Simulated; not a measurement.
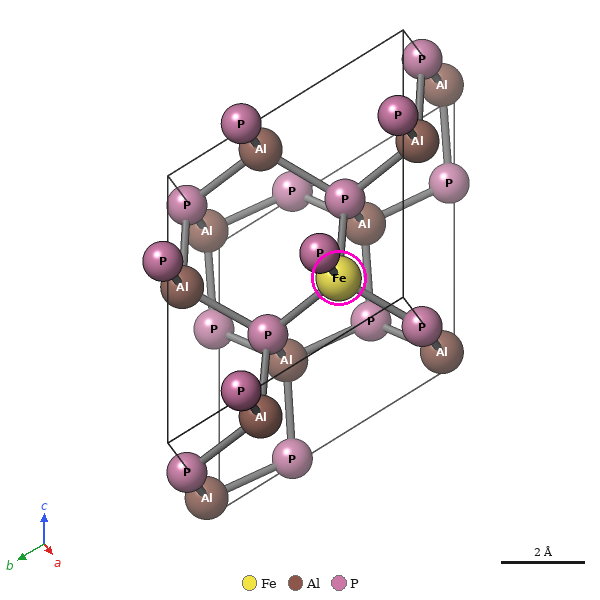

Crystal structure, ball-and-stick style, seen from a general direction. The wireframe shows the supercell. The host is AlP, in a cell of 12 sites, and the cell carries a charge of -1. A ring marks the defect's site.

### Which defect is modelled here, and what are its neighbours?

Iron on an aluminium site (a substitutional impurity). It is bonded to four P in a tetrahedral arrangement at about 2.3 Å.

Electronic-structure method: DFT PBE, scalar-relativistic, plane waves, PAW. Parameters: plane waves up to 420 eV, a 2×3×3 k-point grid, Gaussian smearing of 0.01 eV, collinear spins.

### Does a spin moment come with the defect?

Yes, a net moment of 4.0 μB per cell in this solution.

The atoms were relaxed in the host's cell with DFT PBE, scalar-relativistic, plane waves, PAW.

Time and hardware: the PBE relaxation behind this (12 atoms in its input) took 6.7 s of wall time on 4 threads of Intel Xeon Platinum 8581C (Emerald Rapids), with a peak memory of 0.7 GiB. The machine was shared with other jobs. The program was a development build.
